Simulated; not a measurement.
A series of calculations on HBr

### Relaxation

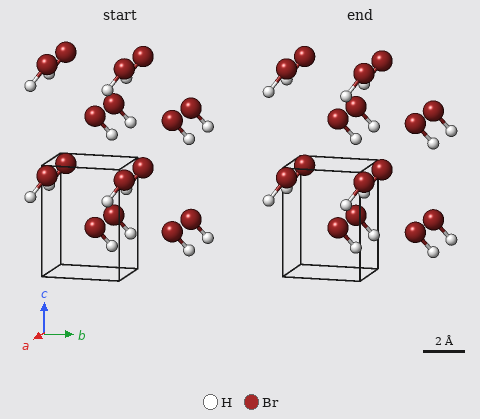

The structure of crystalline HBr (set up in Cmc2_1) (coarse preliminary run) before (left) and after (right) a relaxation, at one scale.

Style: ball-and-stick. Shown: the cell of the calculation, repeated 2 × 2 × 2 with one cell outlined, slightly off an axis.

These are results of an electronic-structure code, DFT PBEsol, scalar-relativistic, plane waves, PAW, not measurements.

Input file:
```yaml
crystal:
  lattice:
    - [3.06, -2.72, 0.0]
    - [3.06, 2.72, 0.0]
    - [0.0, 0.0, 5.614]
  atoms:
    - { symbol: H, position: [0.925, 0.075, 0.821] }
    - { symbol: H, position: [0.075, 0.925, 0.321] }
    - { symbol: Br, position: [0.75, 0.25, 0.0] }
    - { symbol: Br, position: [0.25, 0.75, 0.5] }
basis:
  ecutwfc: 420
kpoints:
  mp_grid: { grid: [6, 6, 4] }
hamiltonian:
  xc: pbesol
scf:
  occupations: { method: gaussian, width: 0.1 }
output:
  forces: true
  stress: true
  eigenvalues: true
relax:
  adjacent_minimum: "off"
  f_tol: 0.05
  max_steps: 80
  cell: { stress_tol: 0.5 }
```

Run as
```bash
dft run input.yaml --threads 1 --pin off --max-ram 2560MiB --backend cpu --events-out ev --progress --plain --runs-dir out
```

Summarise the run.

Over 3 accepted moves (4 points after the start) the energy falls by 43.5 meV per atom. The largest force component goes from 1.3 to 0.044 eV/Å. The pressure goes from 2.68 to −0.15 GPa. At 1 point the geometry stayed and the basis and grid were re-selected for the new cell (energy shift of 0.1 meV per atom at most each time). The largest moves relative to the cell, 0.18 Å, are those of H1 and H2. H2 goes along [−3 3 −1]. Largest moves by element: H 0.18 Å, Br 0.11 Å. The drawn cell changes as follows: a = b 4.094 → 4.121 Å (+0.7 %), c 5.614 → 5.489 Å (−2.2 %), γ 83.3° → 82.1°; the volume changes by −1.2 %. Some distances before and after: H1–Br3 1.384 → 1.480 Å. The space group stays Cmc2_1 (No. 36).

Limits of the set-up: without a dispersion correction the spacing of layers or molecules that only dispersion holds together is unreliable.

### Relaxation

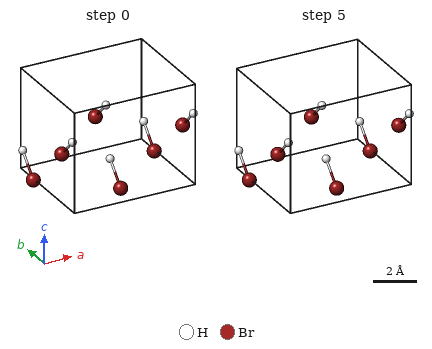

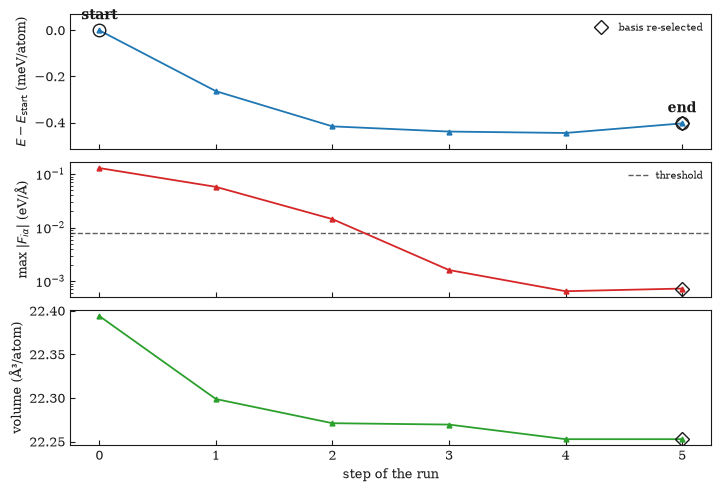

First and last geometry of a relaxation of crystalline HBr (set up in Cmc2_1), with the history of the run. A ball-and-stick model of the cell of the calculation, seen from a free direction.

Case: uniaxial strain along a of -3.0 %; b, c and atoms relaxed.

All numbers below come from an electronic-structure code, DFT PBEsol, scalar-relativistic, plane waves, PAW.

Input
```yaml
crystal:
  lattice:
    - [6.3981579224, 0.0, 0.0]
    - [0.0, 5.3486980341, 0.0]
    - [0.0, 0.0, 5.2350398259]
  atoms:
    - { symbol: H, position: [0.5, 0.4606470875, 0.1925839377] }
    - { symbol: H, position: [0.5, 0.5393529125, 0.6925839377] }
    - { symbol: H, position: [0.0, 0.9606470875, 0.1925839377] }
    - { symbol: H, position: [0.0, 0.0393529125, 0.6925839377] }
    - { symbol: Br, position: [0.5, 0.2642287917, 0.9864160623] }
    - { symbol: Br, position: [0.5, 0.7357712083, 0.4864160623] }
    - { symbol: Br, position: [0.0, 0.7642287917, 0.9864160623] }
    - { symbol: Br, position: [0.0, 0.2357712083, 0.4864160623] }
basis:
  ecutwfc: 420
kpoints:
  mp_grid: { grid: [4, 4, 6] }
hamiltonian:
  xc: pbesol
scf:
  occupations: { method: gaussian, width: 0.02 }
output:
  forces: true
  stress: true
  eigenvalues: true
relax:
  adjacent_minimum: "off"
  f_tol: 0.008
  max_steps: 40
  cell: { stress_tol: 0.015, fix: [a, angles] }
```

Command:
```bash
dft run input.yaml --threads 1 --pin off --max-ram 2560MiB --backend cpu --events-out ev --progress --plain --runs-dir out
```

Did the run converge, and what did it change?

Answer. It converged. The largest moves relative to the cell, 0.004 Å, are those of Br5, Br6, Br7 and Br8. Br8 goes along −b. H stays in place. The drawn cell changes as follows: a unchanged at 6.398 Å, b 5.349 → 5.343 Å (−0.1 %), c 5.235 → 5.207 Å (−0.5 %); the volume changes by −0.6 %. Near-neighbour distances that change, for instance: H1–Br5 1.506 → 1.498 Å. The space group stays Cmc2_1 (No. 36). Over 4 accepted moves (5 points after the start) the energy falls by 0.4 meV per atom. The largest force component goes from 0.13 to 0.00073 eV/Å. The pressure goes from −0.34 to 0.04 GPa. The SCF was repeated once at an unchanged geometry on a basis and grid sized afresh for the cell, which shifted the energy by less than 0.05 meV per atom at most.

Limits of the set-up: without a dispersion correction the spacing of layers or molecules that only dispersion holds together is unreliable.

### Series

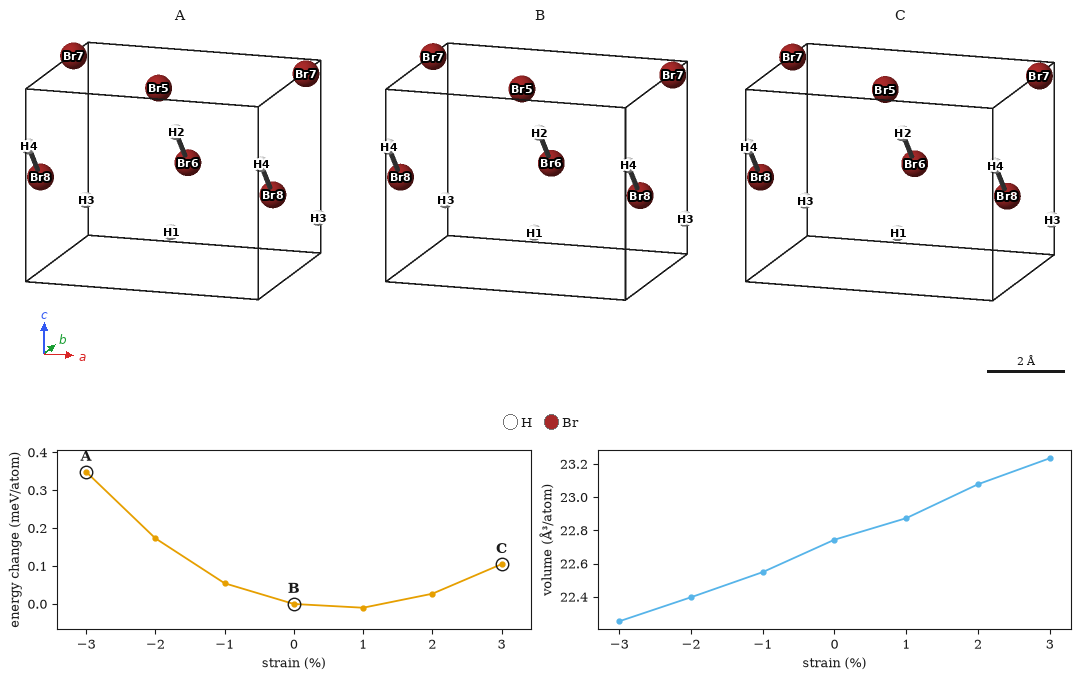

Members of a series of calculations on crystalline HBr (set up in Cmc2_1), marked on the first curve. A ball-and-stick model of the cell of the calculation, seen slightly off an axis.

Theory: DFT PBEsol, scalar-relativistic, plane waves, PAW. Settings: plane-wave cutoff 420 eV; k-point mesh 4 × 4 × 6; occupations gaussian; smearing width 0.02 eV; no spin polarisation.

Which kind of strain is it, and how does the structure respond?

Uniaxial strain along a; b, c and atoms relaxed. A (strain −3.0 %): energy change 0.3 meV/atom, volume 22.25 Å³ per atom. B (strain 0.0 %): energy change 0.0 meV/atom, volume 22.74 Å³ per atom. C (strain 3.0 %): energy change 0.1 meV/atom, volume 23.23 Å³ per atom. The rest compares A with C. Cell: a 6.398 → 6.794 Å (+6.2 %), b 5.343 → 5.268 Å (−1.4 %), c 5.207 → 5.193 Å (−0.3 %). Volume +4.4 %. 

Limits of the set-up: without a dispersion correction the spacing of layers or molecules that only dispersion holds together is unreliable.

Wall-clock times with 8 atoms in the input, where recorded: PBEsol single point, 13 s; PBEsol cell relaxation (6 runs), 76 s to 1.7 min each. They ran on one thread of Arm Neoverse V1. This isn't a like-for-like benchmark. The hosts were shared, so the times are rough. The program was a development build.
